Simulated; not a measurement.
# ZnSiAs2: a trial structure relaxed, part 2 of 2

Where does ZnSiAs2 go from the start given, structure listed in a database for this formula (I-42d, No. 122)?

DFT PBE, scalar-relativistic, plane waves, PAW.

## (3) Relaxing cell and atoms

input.yaml

```yaml
crystal:
  lattice:
    - [-2.8034814401, 2.8034814401, 5.4693400406]
    - [2.8034814401, -2.8034814401, 5.4693400406]
    - [2.8034814401, 2.8034814401, -5.4693400406]
  atoms:
    - { symbol: Zn, position: [0.0, 0.0, 0.0] }
    - { symbol: Zn, position: [0.75, 0.25, 0.5] }
    - { symbol: Si, position: [0.5, 0.5, 0.0] }
    - { symbol: Si, position: [0.25, 0.75, 0.5] }
    - { symbol: As, position: [0.875, 0.86220828, 0.48720828] }
    - { symbol: As, position: [0.13779172, 0.625, 0.01279172] }
    - { symbol: As, position: [0.61220828, 0.125, 0.98720828] }
    - { symbol: As, position: [0.375, 0.38779172, 0.51279172] }
basis:
  ecutwfc: 420
kpoints:
  mp_grid: { grid: [8, 8, 8] }
hamiltonian:
  xc: pbe
scf:
  occupations: { method: gaussian, width: 0.02 }
output:
  forces: true
  stress: true
  eigenvalues: true
relax:
  adjacent_minimum: "off"
  f_tol: 0.01
  max_steps: 80
  cell: { stress_tol: 0.05 }
```

Launch:

```bash
$ dft run input.yaml --threads 1 --pin off --max-ram 2560MiB --backend cpu --events-out ev --progress --plain --runs-dir out
```

What it wrote:

```text
Warning: RAYON_NUM_THREADS=1 ignored (pool sized by the plan → 1); use --threads N
Engine: dft, aarch64-unknown-linux-gnu
Pseudopotentials: kind: paw
Pseudopotential: Zn, paw, valence charge 12, recommended cutoff 420 eV (normal), Zn.paw
Pseudopotential: Si, paw, valence charge 4, recommended cutoff 420 eV (normal), Si.paw
Pseudopotential: As, paw, valence charge 15, recommended cutoff 420 eV (normal), As.paw
Functional definition: PBE
  parameter kappa = 0.804
  parameter beta = 0.06672455060314922
  exchange = pbe_x(kappa = kappa, mu = beta*pi^2/3)
  correlation = pbe_c(beta = beta)
Crystal: 8 atoms, lattice volume = 171.945 Å³
Basis set: ecut = 420 eV, 3387 PW (Γ), exchange–correlation on 96×96×96 points (8 copies of the dense FFT grid, shifted against one another)
Bands: 56, of which v1, the nominal top of the filled ones, is band 46 counted from 1 (45 counted from 0)
Symmetry: 8 space group operations
Space group: I-42d (ITA 122), of the structure as read, at distance tolerance 5.6e-5 Å
k-points: 59 of 512 (time reversal used)
Non-local potential: Zn, projectors of the file, l = 0: 2, l = 1: 2, l = 2: 3, l = 3: 1
Non-local potential: Si, projectors of the file, l = 0: 2, l = 1: 2, l = 2: 2
Non-local potential: As, projectors of the file, l = 0: 2, l = 1: 2, l = 2: 3, l = 3: 1
PAW form: soft (Blöchl's): semilocal exchange-correlation on the pseudo side does not see the compensation charge
PAW one-centre angular grid: Zn, 590 points (default); XC on 64 Gauss nodes
PAW one-centre angular grid: Si, 110 points (default); XC on 64 Gauss nodes
PAW one-centre angular grid: As, 590 points (default); XC on 64 Gauss nodes
Initial density: superposition of atomic densities (neutral atoms: chi_scale 0, normalization atom), corrected by the library's trained network
Initial wavefunctions: pseudopotential atomic-orbital guess
Functional: x = pbe(κ = 0.804, μ = 0.2195149727645171), c = pbe(β = 0.06672455060314922)
SCF iter   1: F=—  HF=-27335.787476 eV  |F-HF|=—  |Δ(HF+E_count)|=         —  Δρ=1.08e-3  dr2=1.99e-3  ethr=1.77e-3  ⟨swp⟩=6.7  Hψ=13382  notcnv=0  defer=1
preconditioner: auto → Resta (q_TF=auto, 2.458 Å⁻¹)  ε∞=5.5  [insulator: Δε(μ)=1.130 eV  Ē_g=9.586 eV  σ=0.020 eV  W_gap=1.00  n_scr=36 (ndim 8)  ℏωp=20.4 eV  f_vac=0.028  D(μ)=0.00/eV (n_scr^D=0)  ε∞_Penn≈5.5]
SCF iter   2: F=—  HF=-27335.786558 eV  |F-HF|=—  |Δ(HF+E_count)|=   9.18e-4  Δρ=5.84e-4  dr2=5.83e-4  ethr=2.16e-6  ⟨swp⟩=2.1  Hψ=6788  notcnv=0  defer=160
SCF iter   3: F=—  HF=-27335.786665 eV  |F-HF|=—  |Δ(HF+E_count)|=   1.07e-4  Δρ=1.79e-4  dr2=5.13e-5  ethr=6.34e-7  ⟨swp⟩=2.0  Hψ=5790  notcnv=0  defer=160
SCF iter   4: F=—  HF=-27335.786576 eV  |F-HF|=—  |Δ(HF+E_count)|=   8.89e-5  Δρ=8.62e-5  dr2=1.71e-5  ethr=5.58e-8  ⟨swp⟩=2.0  Hψ=5790  notcnv=0  defer=160
SCF iter   5: F=—  HF=-27335.786580 eV  |F-HF|=—  |Δ(HF+E_count)|=   4.88e-6  Δρ=4.21e-5  dr2=2.36e-6  ethr=1.86e-8  ⟨swp⟩=2.0  Hψ=5790  notcnv=0  defer=160
SCF iter   6: F=—  HF=-27335.786583 eV  |F-HF|=—  |Δ(HF+E_count)|=   2.07e-6  Δρ=3.79e-5  dr2=1.91e-6  ethr=2.56e-9  ⟨swp⟩=2.0  Hψ=4606  notcnv=0  defer=160
SCF iter   7: F=-27335.786582 eV  HF=-27335.786582 eV  |F-HF|=8.94e-8  |Δ(HF+E_count)|=   5.05e-7  Δρ=7.57e-6  dr2=7.15e-8  ethr=1.09e-10  ⟨swp⟩=7.9  Hψ=15520  notcnv=0
SCF 1 converged in 7 iterations: F = -27335.786582 eV  dr2 = 7.15e-8
relax step   1: F+E_penalty+E_count = -27335.78658210 eV  Δ(F+E_penalty+E_count) = +0.000e0 eV  max|allowed force component| = 4.206e-2 eV/Å  Δτ_max = 0.0000 Å  P = +2.318 GPa  Ω = 171.945 Å³  (7 SCF iters, dr2 threshold 1.00e-7 eV, accepted)
Crystal: 8 atoms, lattice volume = 176.212 Å³
Basis set: ecut = 420 eV, 3459 PW (Γ), exchange–correlation on 96×96×96 points (8 copies of the dense FFT grid, shifted against one another)
Initial density: handed on by an earlier stage of this run
Initial wavefunctions: those handed on with the density
iter 1 solved again at ethr=2.89e-6 eV; its pass at ethr=3.10e-3 eV (dr2=2.66e-3 eV) is discarded
SCF iter   1: F=—  HF=-27335.822940 eV  |F-HF|=—  |Δ(HF+E_count)|=         —  Δρ=1.23e-3  dr2=2.58e-3  ethr=2.89e-6  ⟨swp⟩=3.0  Hψ=16700  notcnv=0
preconditioner: auto → Resta (q_TF=auto, 2.448 Å⁻¹)  ε∞=5.5  [insulator: Δε(μ)=0.952 eV  Ē_g=9.477 eV  σ=0.020 eV  W_gap=1.00  n_scr=36 (ndim 8)  ℏωp=20.2 eV  f_vac=0.036  D(μ)=0.00/eV (n_scr^D=0)  ε∞_Penn≈5.5]
SCF iter   2: F=—  HF=-27335.822657 eV  |F-HF|=—  |Δ(HF+E_count)|=   2.83e-4  Δρ=6.50e-4  dr2=9.48e-4  ethr=2.81e-6  ⟨swp⟩=2.0  Hψ=3866  notcnv=0
SCF iter   3: F=—  HF=-27335.822759 eV  |F-HF|=—  |Δ(HF+E_count)|=   1.02e-4  Δρ=5.91e-4  dr2=4.03e-4  ethr=1.03e-6  ⟨swp⟩=2.0  Hψ=4596  notcnv=0
SCF iter   4: F=—  HF=-27335.822578 eV  |F-HF|=—  |Δ(HF+E_count)|=   1.80e-4  Δρ=1.11e-4  dr2=2.80e-5  ethr=4.38e-7  ⟨swp⟩=2.0  Hψ=4607  notcnv=0
SCF iter   5: F=—  HF=-27335.822601 eV  |F-HF|=—  |Δ(HF+E_count)|=   2.29e-5  Δρ=3.04e-5  dr2=1.96e-6  ethr=3.04e-8  ⟨swp⟩=2.0  Hψ=4838  notcnv=0
SCF iter   6: F=-27335.822605 eV  HF=-27335.822604 eV  |F-HF|=4.02e-7  |Δ(HF+E_count)|=   2.95e-6  Δρ=1.21e-5  dr2=2.25e-7  ethr=8.70e-10  ⟨swp⟩=6.0  Hψ=14475  notcnv=0
SCF 2 converged in 6 iterations: F = -27335.822605 eV  dr2 = 2.25e-7
relax step   2: F+E_penalty+E_count = -27335.82260457 eV  Δ(F+E_penalty+E_count) = -3.602e-2 eV  max|allowed force component| = 1.098e-2 eV/Å  Δτ_max = 0.0005 Å  P = +0.509 GPa  Ω = 176.212 Å³  energy of the carried Pulay correction = -1.041e-3 eV  (6 SCF iters, dr2 threshold 8.00e-7 eV, accepted)
Crystal: 8 atoms, lattice volume = 177.445 Å³
Basis set: ecut = 420 eV, 3507 PW (Γ), exchange–correlation on 96×96×96 points (8 copies of the dense FFT grid, shifted against one another)
iter 1 solved again at ethr=2.66e-7 eV; its pass at ethr=3.10e-3 eV (dr2=2.45e-4 eV) is discarded
SCF iter   1: F=—  HF=-27335.824402 eV  |F-HF|=—  |Δ(HF+E_count)|=         —  Δρ=3.38e-4  dr2=2.00e-4  ethr=2.66e-7  ⟨swp⟩=3.0  Hψ=14412  notcnv=0
preconditioner: auto → Resta (q_TF=auto, 2.445 Å⁻¹)  ε∞=5.5  [insulator: Δε(μ)=0.893 eV  Ē_g=9.441 eV  σ=0.020 eV  W_gap=1.00  n_scr=36 (ndim 8)  ℏωp=20.1 eV  f_vac=0.034  D(μ)=0.00/eV (n_scr^D=0)  ε∞_Penn≈5.5]
SCF iter   2: F=—  HF=-27335.824383 eV  |F-HF|=—  |Δ(HF+E_count)|=   1.96e-5  Δρ=1.86e-4  dr2=7.89e-5  ethr=2.18e-7  ⟨swp⟩=2.0  Hψ=3810  notcnv=0
SCF iter   3: F=—  HF=-27335.824393 eV  |F-HF|=—  |Δ(HF+E_count)|=   1.06e-5  Δρ=1.55e-4  dr2=2.68e-5  ethr=8.58e-8  ⟨swp⟩=2.0  Hψ=4600  notcnv=0
SCF iter   4: F=—  HF=-27335.824383 eV  |F-HF|=—  |Δ(HF+E_count)|=   1.00e-5  Δρ=3.57e-5  dr2=2.44e-6  ethr=2.91e-8  ⟨swp⟩=2.0  Hψ=4654  notcnv=0
SCF iter   5: F=-27335.824385 eV  HF=-27335.824385 eV  |F-HF|=3.25e-7  |Δ(HF+E_count)|=   1.63e-6  Δρ=1.19e-5  dr2=3.14e-7  ethr=7.60e-10  ⟨swp⟩=6.3  Hψ=14285  notcnv=0
SCF 3 converged in 5 iterations: F = -27335.824385 eV  dr2 = 3.14e-7
relax step   3: F+E_penalty+E_count = -27335.82438524 eV  Δ(F+E_penalty+E_count) = -1.781e-3 eV  max|allowed force component| = 1.445e-3 eV/Å  Δτ_max = 0.0001 Å  P = +0.027 GPa  Ω = 177.445 Å³  energy of the carried Pulay correction = -1.337e-3 eV  (5 SCF iters, dr2 threshold 6.99e-7 eV, accepted)
Initial wavefunctions: pseudopotential atomic-orbital guess (no wavefunctions were taken with the density)
iter 1 solved again at ethr=6.71e-8 eV; its pass at ethr=3.10e-3 eV (dr2=6.17e-5 eV) is discarded
SCF iter   1: F=—  HF=-27335.824265 eV  |F-HF|=—  |Δ(HF+E_count)|=         —  Δρ=2.13e-4  dr2=2.34e-6  ethr=6.71e-8  ⟨swp⟩=3.1  Hψ=21278  notcnv=0
preconditioner: auto → Resta (q_TF=auto, 2.445 Å⁻¹)  ε∞=5.5  [insulator: Δε(μ)=0.892 eV  Ē_g=9.439 eV  σ=0.020 eV  W_gap=1.00  n_scr=36 (ndim 8)  ℏωp=20.1 eV  f_vac=0.033  D(μ)=0.00/eV (n_scr^D=0)  ε∞_Penn≈5.5]
SCF iter   2: F=—  HF=-27335.825386 eV  |F-HF|=—  |Δ(HF+E_count)|=   1.12e-3  Δρ=1.15e-4  dr2=2.05e-6  ethr=2.55e-9  ⟨swp⟩=2.0  Hψ=4824  notcnv=0
SCF iter   3: F=—  HF=-27335.825724 eV  |F-HF|=—  |Δ(HF+E_count)|=   3.37e-4  Δρ=3.90e-5  dr2=1.56e-7  ethr=2.22e-9  ⟨swp⟩=2.0  Hψ=4550  notcnv=0
SCF iter   4: F=—  HF=-27335.825773 eV  |F-HF|=—  |Δ(HF+E_count)|=   4.92e-5  Δρ=3.26e-6  dr2=2.03e-8  ethr=1.70e-10  ⟨swp⟩=2.0  Hψ=4838  notcnv=0
SCF iter   5: F=—  HF=-27335.825773 eV  |F-HF|=—  |Δ(HF+E_count)|=   1.20e-7  Δρ=1.51e-6  dr2=5.44e-9  ethr=2.21e-11  ⟨swp⟩=2.0  Hψ=4838  notcnv=0
SCF iter   6: F=—  HF=-27335.825773 eV  |F-HF|=—  |Δ(HF+E_count)|=   8.81e-9  Δρ=6.25e-7  dr2=8.52e-10  ethr=5.91e-12  ⟨swp⟩=2.0  Hψ=6018  notcnv=0
SCF iter   7: F=—  HF=-27335.825773 eV  |F-HF|=—  |Δ(HF+E_count)|=   5.14e-9  Δρ=3.11e-7  dr2=6.38e-11  ethr=1.00e-12  ⟨swp⟩=3.0  Hψ=14201  notcnv=0
SCF iter   8: F=-27335.825773 eV  HF=-27335.825773 eV  |F-HF|=7.28e-11  |Δ(HF+E_count)|=  4.87e-10  Δρ=7.04e-8  dr2=9.09e-12  ethr=1.00e-12  ⟨swp⟩=4.0  Hψ=11654  notcnv=0
SCF 4 converged in 8 iterations: F = -27335.825773 eV  dr2 = 9.09e-12
relax step   4: F+E_penalty+E_count = -27335.82577287 eV  Δ(F+E_penalty+E_count) = -1.388e-3 eV  max|allowed force component| = 1.373e-3 eV/Å  Δτ_max = 0.0000 Å  P = +0.031 GPa  Ω = 177.445 Å³  stress off target by 3.77e-2 GPa  SCF on the basis re-selected at this cell (its energy is not comparable with the rows above)  (8 SCF iters)
basis re-selected at this cell: Δ(F+E_penalty+E_count) = -1.388e-3 eV, ΔP = +0.004 GPa vs the last step (what re-selecting the basis moved, of the pressure what is left beyond the Pulay correction that the steps carried, after the strain that the cell walked since its last selection, with what the two solves' SCF thresholds leave and, on support functions, any second-order correction that the steps lacked; it is no measure of the basis error at this ecutwfc). This SCF's stress stands 3.77e-2 GPa from its target on what of the cell is left free (relax.cell.stress_tol is 5.00e-2 GPa) and its largest allowed force component is 1.37e-3 eV/Å (relax.f_tol is 1.00e-2 eV/Å): within both
SCF converged after 8 iterations
Free energy (F): -27335.825773 eV
Harris-Foulkes:  -27335.825773 eV  (|F-HF|=7.28e-11)
Internal energy: -27335.825773 eV  (E = F + TS)
E sigma→0 (E₀):  -27335.825773 eV
Fermi energy:    7.991152 eV
--- Per-component energies (eV) ---
  E_band       = -1019.394250
  E_kinetic    = 754.327240
  E_local      = -11880.546330  (includes V_loc(G=0)·N_el)
  E_nonlocal   = -1406.802135
  E_hartree    = 5947.188550
  E_xc         = -701.408578
  E_vxc        = -514.188911  (∫ρ·V_xc dr)
  E_paw        = -12019.462440  (= ΣΔE_a)
  E_vpaw       = 133.439261  (= ΣTr[D̂ρ^β])
  E_aug_tail   = -0.000670  (compensation charges beyond the density's cutoff)
  E_ewald      = -8029.121410
  E_smearing   = -0.000000  (= −TS)
  E_closure    = 0.000000  (closes the sum)
  Σ components = -27335.825773   (vs F -27335.825773, Δ=0.00e0)
--- Forces (eV/Å), atoms counted from 1 ---
  atom   1  Zn     0.00000000     0.00000000     0.00000000
  atom   2  Zn     0.00000000    -0.00000000     0.00000000
  atom   3  Si     0.00000000     0.00000000     0.00000000
  atom   4  Si    -0.00000000     0.00000000     0.00000000
  atom   5  As    -0.00137270     0.00000000    -0.00000000
  atom   6  As    -0.00000000     0.00137270    -0.00000000
  atom   7  As    -0.00000000    -0.00137270     0.00000000
  atom   8  As     0.00137270     0.00000000     0.00000000
  max |Σ_I F_I| component: 3.18e-17 eV/Å
--- Stress (GPa, compression-positive) ---
        0.028347       0.000000       0.000000
        0.000000       0.028347      -0.000000
        0.000000      -0.000000       0.037662
  P = ⅓ Tr σ = 0.0315 GPa (0.315 kbar)
--- Band table (eV; the first three rows and the last of 59) ---
  k-point 0: bands = ["-27.6637", "-27.6625", "-27.6623", "-27.6623", "-27.6617", "-27.6616", "-27.6608", "-27.6608", "-27.6063", "-27.6055", "-27.6053", "-27.6053", "-27.5822", "-27.5817", "-27.5806", "-27.5806", "-27.5688", "-27.5687", "-27.5686", "-27.5686", "-5.3864", "-3.0694", "-3.0694", "-3.0548", "-0.8777", "0.6776", "0.7106", "0.7106", "0.7550", "0.8271", "0.8336", "0.8415", "0.9271", "0.9271", "0.9338", "1.1665", "2.8144", "3.4843", "3.4843", "3.7232", "4.0924", "5.2307", "5.2307", "7.4097", "7.4097", "7.5452", "8.4371", "8.7547", "9.2738", "10.4708", "10.4708", "10.7399", "12.2798", "12.2798", "12.3288", "12.5958"]
  k-point 1: bands = ["-27.6636", "-27.6625", "-27.6623", "-27.6622", "-27.6617", "-27.6616", "-27.6609", "-27.6608", "-27.6062", "-27.6055", "-27.6054", "-27.6054", "-27.5821", "-27.5816", "-27.5807", "-27.5807", "-27.5688", "-27.5687", "-27.5686", "-27.5685", "-5.2913", "-3.2198", "-3.1603", "-3.0589", "-0.7386", "0.6133", "0.6845", "0.7101", "0.7647", "0.8028", "0.8195", "0.8504", "0.8793", "0.9444", "0.9507", "1.2834", "2.7793", "3.4741", "3.4882", "4.0553", "4.1231", "5.1541", "5.3997", "6.2404", "7.1520", "7.3609", "9.0268", "9.2695", "10.0034", "10.4440", "10.6261", "11.1871", "11.6135", "11.8475", "12.3241", "12.7667"]
  k-point 2: bands = ["-27.6633", "-27.6626", "-27.6623", "-27.6621", "-27.6616", "-27.6616", "-27.6610", "-27.6610", "-27.6061", "-27.6055", "-27.6054", "-27.6054", "-27.5818", "-27.5815", "-27.5809", "-27.5808", "-27.5689", "-27.5688", "-27.5685", "-27.5685", "-5.0212", "-3.5360", "-3.3485", "-3.1149", "-0.4224", "0.4896", "0.6905", "0.7083", "0.7716", "0.7879", "0.8056", "0.8419", "0.8647", "0.9218", "0.9730", "1.2502", "2.5583", "3.3400", "4.0276", "4.3633", "4.5408", "4.7965", "5.5833", "5.9812", "6.3760", "7.2166", "9.3487", "9.6532", "10.1749", "10.8989", "11.1875", "11.2561", "11.8670", "11.8981", "12.2505", "12.7212"]
  k-point 58: bands = ["-27.6637", "-27.6637", "-27.6616", "-27.6616", "-27.6615", "-27.6615", "-27.6611", "-27.6611", "-27.6059", "-27.6059", "-27.6053", "-27.6053", "-27.5819", "-27.5819", "-27.5806", "-27.5806", "-27.5687", "-27.5687", "-27.5686", "-27.5686", "-4.5440", "-4.5440", "-3.0966", "-3.0966", "0.1718", "0.1718", "0.7389", "0.7389", "0.7464", "0.7464", "0.8267", "0.8267", "0.8636", "0.8636", "1.0926", "1.0926", "3.7101", "3.7101", "4.0983", "4.0983", "5.1330", "5.1330", "5.6636", "5.6636", "6.4009", "6.4009", "8.9136", "8.9136", "9.0513", "9.0513", "9.8988", "9.8988", "10.9156", "10.9156", "13.5493", "13.5493"]
--- Relaxed structure (3 steps of the walk, 3 accepted, 1 SCFs on fresh bases) ---
  F+E_penalty+E_count = -27335.82577287 eV   max|allowed force component| = 1.373e-3 eV/Å   (the final SCF, on the basis selected at the relaxed cell)
  cell:  # Å, volume = 177.4453 Å³
    - [-2.8341815301033724, 2.8341815301033724, 5.522672228233702]
    - [2.8341815301033724, -2.8341815301033724, 5.522672228233702]
    - [2.8341815301033724, 2.8341815301033724, -5.522672228233702]
  atoms:
    - { symbol: Zn, position: [3.0213609947166825e-22, -3.0213609947176337e-22, -5.581247177704221e-35] }
    - { symbol: Zn, position: [0.7499999999999999, 0.24999999999999997, 0.5] }
    - { symbol: Si, position: [0.4999999999999999, 0.4999999999999999, 6.216014127148256e-34] }
    - { symbol: Si, position: [0.24999999999999997, 0.7499999999999999, 0.5] }
    - { symbol: As, position: [0.8749999999999999, 0.8621427912391119, 0.48714279123911197] }
    - { symbol: As, position: [0.13785720876088794, 0.625, 0.012857208760888] }
    - { symbol: As, position: [0.6121427912391119, 0.12500000000000006, 0.9871427912391119] }
    - { symbol: As, position: [0.375, 0.3878572087608879, 0.5128572087608879] }
```

It took 3.5 min on 1 thread of Arm Neoverse V2, shared host; peak memory 0.72 GiB.

Relaxation path:

```csv
step,E - E(step 1) (eV/cell),largest force component (eV/Å),pressure (GPa),volume (Å³)
1,0.0000,0.0421,2.32,171.95
2,-0.0360,0.0110,0.51,176.21
3,-0.0378,0.0014,0.03,177.45
4,-0.0392,0.0014,0.03,177.45
```

Step 1 is the start. Step 4 repeats the geometry before it on a plane-wave basis chosen anew for that cell, so its energy need not be comparable with the rows above.

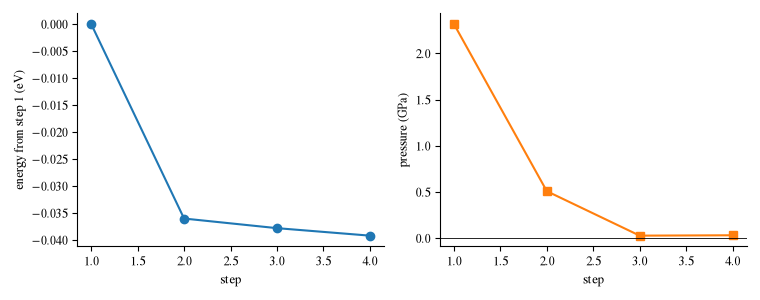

Energy and pressure along the relaxation.

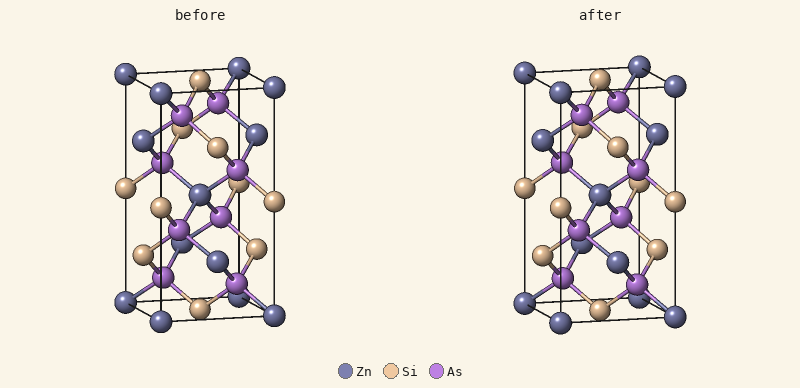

Before and after, at one scale. The change is too small to see at this scale.

Lengths and angles in the start's conventional setting:

|  | before | after | change |
| --- | --- | --- | --- |
| a (Å) | 5.607 | 5.668 | +1.1 % |
| b (Å) | 5.607 | 5.668 | +1.1 % |
| c (Å) | 10.939 | 11.045 | +1.0 % |
| volume (Å³/atom) | 21.49 | 22.18 | +3.2 % |
| shortest distance (Å) | 2.367 | 2.392 | +1.0 % |
| space group (0.01 Å) | I-42d | I-42d | same |

Forces and stress were held to the start's 8 operations: a distortion of lower symmetry was not tested.

## (4) Changed: ecutwfc 18.4 Ry, pseudopotentials.kind nc, pseudopotentials.accuracy standard

input.yaml

```yaml
crystal:
  lattice:
    - [-2.8341815301, 2.8341815301, 5.5226722282]
    - [2.8341815301, -2.8341815301, 5.5226722282]
    - [2.8341815301, 2.8341815301, -5.5226722282]
  atoms:
    - { symbol: Zn, position: [0.0, 0.0, 0.0] }
    - { symbol: Zn, position: [0.75, 0.25, 0.5] }
    - { symbol: Si, position: [0.5, 0.5, 0.0] }
    - { symbol: Si, position: [0.25, 0.75, 0.5] }
    - { symbol: As, position: [0.875, 0.8621427912, 0.4871427912] }
    - { symbol: As, position: [0.1378572088, 0.625, 0.0128572088] }
    - { symbol: As, position: [0.6121427912, 0.125, 0.9871427912] }
    - { symbol: As, position: [0.375, 0.3878572088, 0.5128572088] }
basis:
  ecutwfc: "18.4 Ry"
kpoints:
  mp_grid: { grid: [8, 8, 8] }
hamiltonian:
  xc: pbe
  pseudopotentials: { kind: nc, accuracy: standard }
scf:
  occupations: { method: gaussian, width: 0.02 }
output:
  forces: true
  eigenvalues: true
  stress: true
```

Launch:

```bash
$ dft run input.yaml --threads 1 --pin off --max-ram 2560MiB --backend cpu --events-out ev --progress --plain --runs-dir out
```

What it wrote, shortened:

```text
Warning: basis.ecutwfc = 250.34475346308957 eV is below the records' recommended 1142.878222 eV, and the density's cutoff is lower with it unless basis.ecutrho_ratio is high enough to keep the records' density cutoff: compare with a run at a higher cutoff
Warning: RAYON_NUM_THREADS=1 ignored (pool sized by the plan → 1); use --threads N
[...]
Pseudopotentials: kind: nc
Pseudopotential: Zn, nc, valence charge 20, recommended cutoff 1142.878222 eV (normal), Zn.nc.paw (PseudoDojo's, or run here from an input of PseudoDojo's; its table is named by hamiltonian.pseudopotentials.accuracy)
[...]
  atom   2  Zn     0.00000000     0.00000000    -0.00000000
  atom   3  Si     0.00000000     0.00000000     0.00000000
  atom   4  Si    -0.00000000    -0.00000000     0.00000000
  atom   5  As    -0.13665452     0.00000000    -0.00000000
  atom   6  As     0.00000000     0.13665452     0.00000000
  atom   7  As     0.00000000    -0.13665452    -0.00000000
  atom   8  As     0.13665452     0.00000000    -0.00000000
[...]
--- Stress (GPa, compression-positive) ---
      -47.946988      -0.000000       0.000000
        0.000000     -47.946988       0.000000
        0.000000       0.000000     -48.579970
  P = ⅓ Tr σ = -48.1580 GPa (-481.580 kbar)
--- Band table (eV; the first three rows and the last of 59) ---
[...]
```

Wall time 42 s (1 thread of Arm Neoverse V2, shared host); peak memory 0.38 GiB.

| run | ending | energy change | pressure (GPa) | gap (eV) | force (eV/Å) | cycles | time |
| --- | --- | --- | --- | --- | --- | --- | --- |
| step 3 | converged | - | 0.0 | 0.89 | 0.00 | - | 3.5 min |
| variant | converged | not comparable | -48.2 | 0.03 | 0.14 | 10 | 42 s |

Total energies don't compare across a change of potentials; the pressure goes from 0.0 to -48.2 GPa, the gap on the mesh goes from 0.89 to 0.03 eV and the largest force goes from 0.00 to 0.14 eV/Å. The cutoff changed too. The cutoff is under what these potentials recommend, as the log warns, so basis error is mixed in.

## (5) Results

This closing draws on all 2 parts. Changes of volume or cell count from the first structure of part 1.

Formation energies count from the elements, computed with the same settings in runs not shown here.

| quantity | value |
| --- | --- |
| cell (conventional) | a = 5.668 Å, b = 5.668 Å, c = 11.045 Å, α = 90.00°, β = 90.00°, γ = 90.00° |
| space group | I-42d (No. 122) |
| volume | 22.18 Å³/atom |
| gap on the mesh | 0.89 eV |
| formation energy from the elements | -0.200 eV/atom |

In words: The space group stayed I-42d, and from the first guess the volume went from 21.49 to 22.18 Å³/atom. With -0.20 eV/atom it lies under the elements, which doesn't yet make it stable against other compounds of them.
